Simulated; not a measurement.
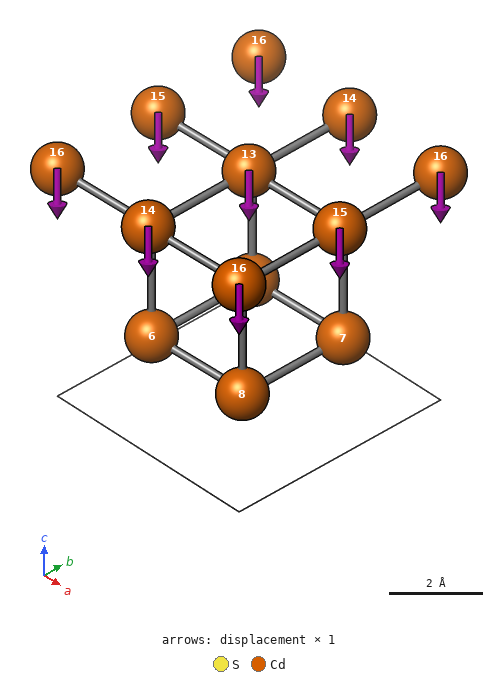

A constrained relaxation of a slab of composition CdS (cut from the F-43m phase). The starting structure is drawn; purple arrows show the displacements, at their true length.

A ball-and-stick model of the cell of the calculation, outlined in the plane, without the vacuum (origin shifted), seen from a free direction.

Case: clean slab, lower planes held. The slab is the (1 1 1) face of CdS. 8 atoms are held fixed.

Method: DFT PBE+D3(BJ), scalar-relativistic, plane waves, PAW. Set-up: plane-wave cutoff 420 eV; k-point mesh 2 × 2 × 1; occupations gaussian; smearing width 0.05 eV; no spin polarisation; dipole correction; atoms relaxed in a fixed cell; force threshold 0.03 eV/Å; at most 70 steps.

Describe the change and its energy.

Over 8 accepted moves (9 points after the start) the energy falls by 1.869 eV per cell of the calculation. The largest force component left free by the constraints goes from 1.3 to 0.016 eV/Å. 1 step only repeated the SCF at the same geometry. The largest moves, 1.18 Å, are those of Cd atoms. By element the largest moves are Cd 1.18 Å, S 0.32 Å. The lattice vectors keep their values. Some distances before and after: Cd–S 2.534 → 2.851 Å, Cd–S 2.534 → 2.476 Å. Among the angles between lasting bonds that change: Cd–S–Cd 109.5° → 74.8°, S–Cd–S 109.5° → 113.4°, Cd–S–Cd 109.5° → 113.4°.

Run time: a run of the PBE+D3(BJ) relaxation behind this (16 atoms in its input) took 57 s on 4 threads of Arm Neoverse V1, with a peak memory of 1.7 GiB. Launch command: `dft run input.yaml --threads 4 --pin off --max-ram 10240MiB --backend cpu --events-out ev --progress --plain --runs-dir out`. The host was shared, so the time is rough. The program was a development build.
